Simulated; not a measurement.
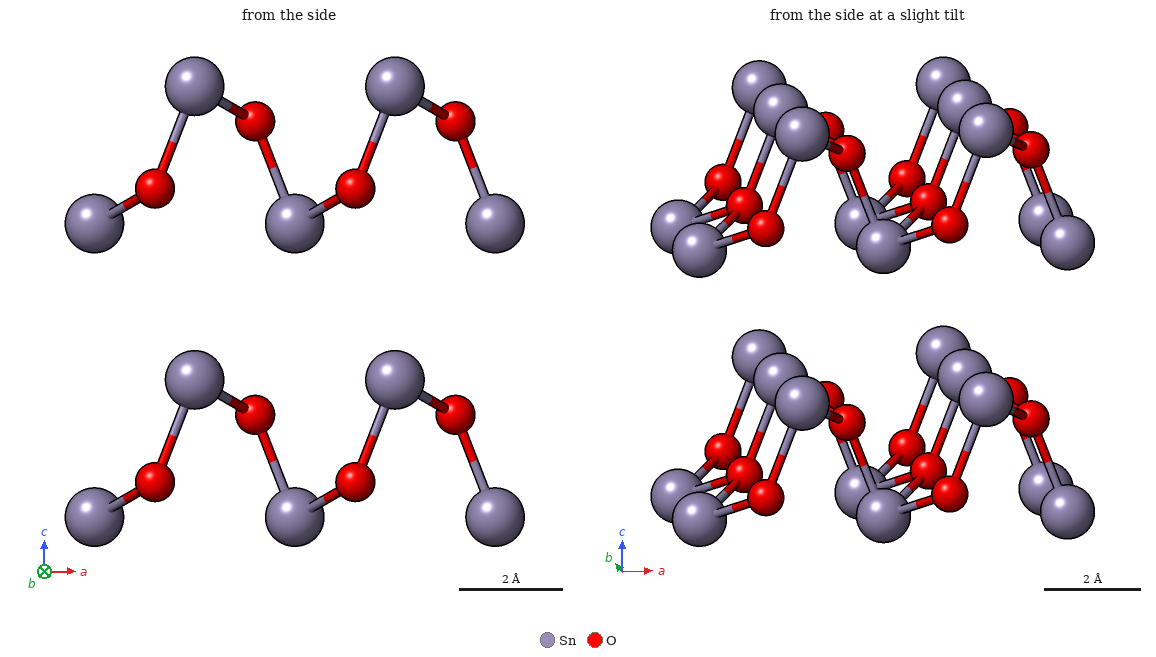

A ball-and-stick picture of a periodic slab, seen from the side and from the side at a slight tilt. The surface normal points up in side views; the vacuum is left out. 2×2 cells are drawn in the plane, with atoms at the edges repeated.

The cell holds 4 Sn, 4 O.

**Give the termination of both faces.**

The top face ends in Sn, the bottom face in Sn. The two faces are alike.

**How far apart are the outermost atoms along the normal?**

About 8 Å from the lowest to the highest atom.

**How are the atomic planes stacked?**

Eight planes: Sn / O / O / Sn / Sn / O / O / Sn.

Provenance: a structure listed in the Materials Project. The crystal was then opened or pressed together across a cut. The program was used for an electronic-structure calculation on it.

The PBEsol single point behind this (8 atoms in its input) took 36 s of wall time on 2 threads of Intel Xeon at 2.5 GHz (Skylake/Cascade Lake), with a peak memory of 0.6 GiB. The host was shared with other jobs. The program was a development build.
